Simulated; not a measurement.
# Fermi surface of ZnPt3 in space group Pm-3m

```
Zn Pt
1.0
     3.89300    0.00000    0.00000
     0.00000    3.89300    0.00000
     0.00000    0.00000    3.89300
Zn Pt
1 3
Cartesian
  0.0000 0.0000 0.0000
  0.0000 1.9465 1.9465
  1.9465 0.0000 1.9465
  1.9465 1.9465 0.0000
```

Computed with DFT LDA, scalar-relativistic, plane waves, PAW; levels and slopes on a dense k mesh at the converged density. No spin polarisation. The levels come from a k mesh of 30×30×30 points. Unrelaxed database geometry (residual pressure −9 GPa).

Part 1: The sheets

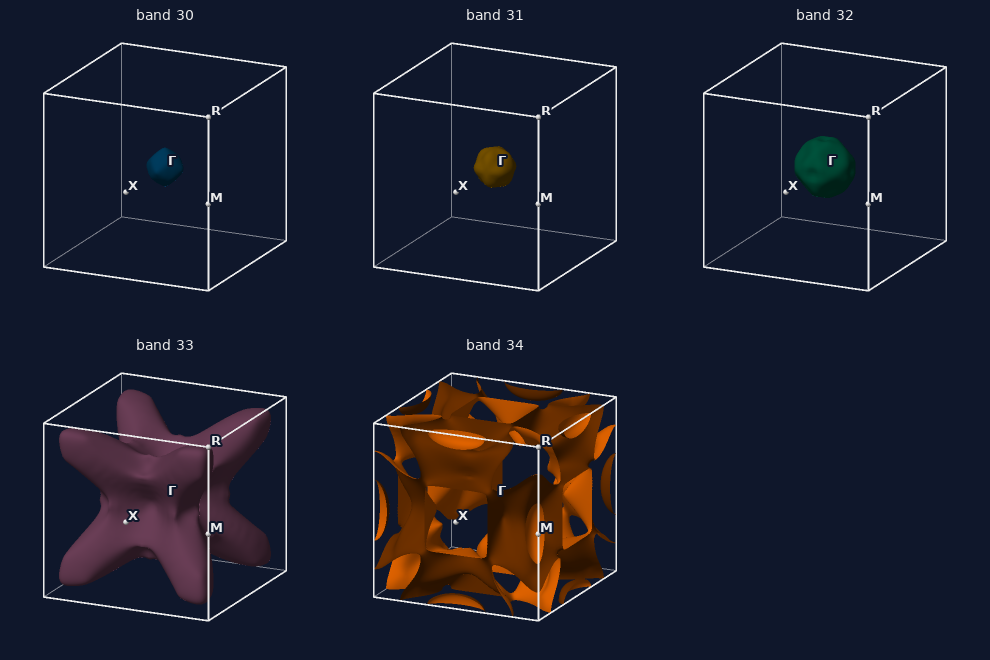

Computed Fermi surface of this crystal. Each panel holds one band. The brighter face of a sheet looks towards empty states.

> What does each sheet look like, and where are the electron and hole pockets?

Five bands cross the Fermi level; this is a three-dimensional metal.

Band 30: one hole pocket centred at Γ (0.39 % of the zone).
Band 31: one hole pocket centred at Γ (0.58 % of the zone).
Band 32: one hole pocket centred at Γ (1.8 % of the zone).
Band 33: one hole pocket centred at Γ (27 % of the zone).
Band 34: three hole pockets centred at M (each 0.52 % of the zone) and a sheet that is open in all directions, neither an electron nor a hole pocket.
A pocket cut by a face of the zone is counted once with the part on the opposite face.
The shape of the surface of band 34 changes its kind within 0.03 eV of this level, so small parts may appear, vanish, join or separate.

> What does the calculation give for N(E_F) and the Drude plasma frequency?

The density of states at the Fermi level is 3.9 states/eV per primitive cell. The intraband plasma frequency is 6.2 eV in all directions.

Part 2: Cuts and bands

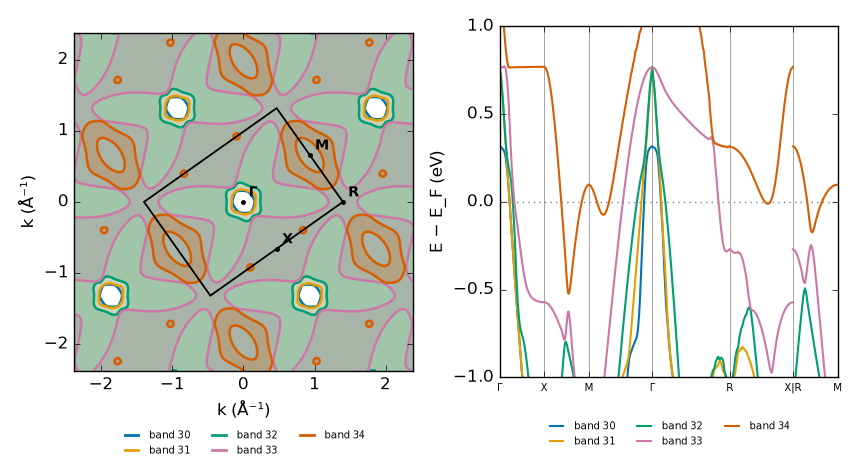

This crystal: cut through the Fermi surface in the plane through Γ, R and M, filled states shaded, and the bands that cross the Fermi level.

> Give each band's level at the labelled points, in eV from the Fermi level.

```tsv
band	Γ	R	M	X
band 30	+0.32	below	below	below
band 31	+0.77	below	below	below
band 32	+0.77	below	below	below
band 33	+0.77	−0.27	below	−0.57
band 34	above	+0.32	+0.10	+0.77
```

Negative values are filled states; "above" and "below" lie outside the plotted window.

Part 3: Speeds

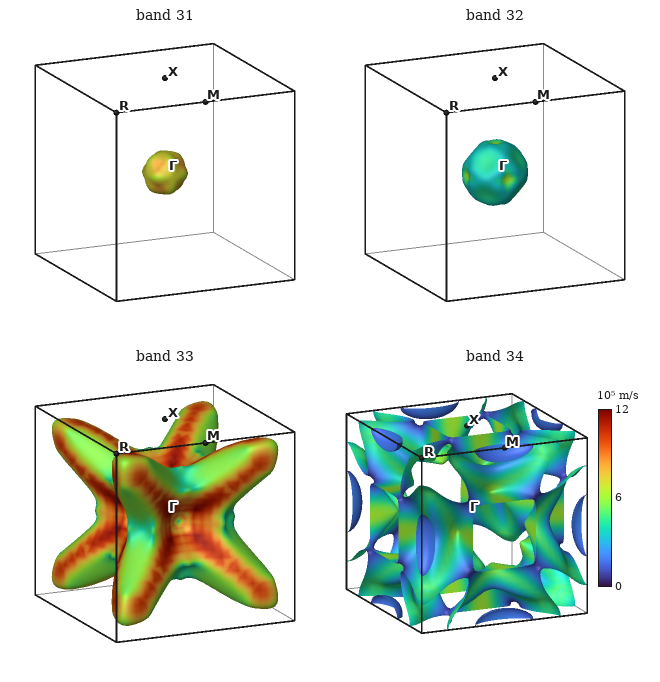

Fermi surface of this crystal (the four sheets of greatest area among five bands), coloured by the Fermi speed.

> Give the range and mean of the Fermi speed for each band.

Band 31: 6.4 to 8.5 × 10⁵ m/s over most of the sheet, 7.2 × 10⁵ m/s on average over states. Band 32: 3.3 to 5.6 × 10⁵ m/s over most of the sheet, 4.0 × 10⁵ m/s on average over states. Band 33: 4.4 to 11 × 10⁵ m/s over most of the sheet, 7.0 × 10⁵ m/s on average over states. Band 34: 1.2 to 5.4 × 10⁵ m/s over most of the sheet, 3.1 × 10⁵ m/s on average over states.

> Which of these bands adds most to the density of states at the Fermi level?

Band 34, with 2.8 of 3.9 states/eV per cell.

Part 4: Quantum oscillations

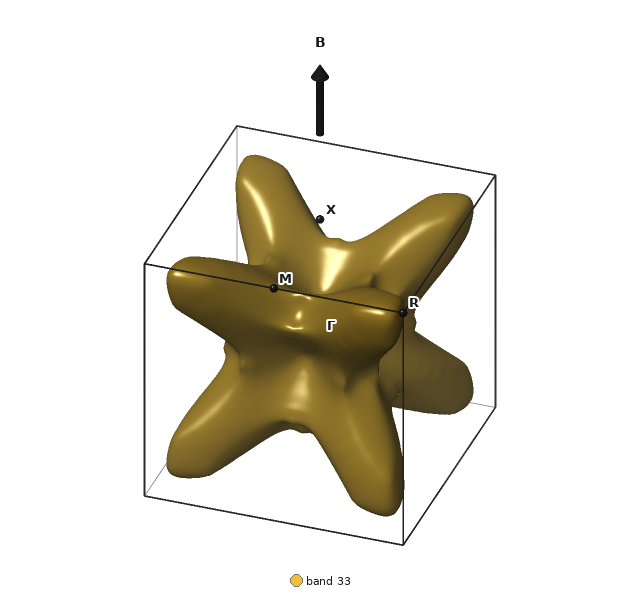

A band of this crystal with a closed pocket at the Fermi level (other bands may have more); the arrow B points along ⟨100⟩. One band is drawn. The brighter face of a sheet looks towards empty states. Conventional cell: a = 3.89 Å, b = 3.89 Å, c = 3.89 Å, α = 90.00°, β = 90.00°, γ = 90.00°.

> Estimate the largest cross-section normal to ⟨100⟩, and the quantum-oscillation frequency for a field along ⟨100⟩, of the pocket of band 33 at Γ.

The hole pocket of band 33 at Γ: about 1.1 Å⁻², so F = ħA/2πe ≈ 12 kT; it holds 0.54 holes per cell.

Spin-orbit coupling is left out; with Pt it can split, shift or remove sheets. Necks and pockets thinner than about two mesh steps aren't resolved, so separate pockets may in truth be joined.

Time for the whole run: 72 s on 1 thread of Arm Neoverse V2 (shared host), peak memory 0.97 GiB.
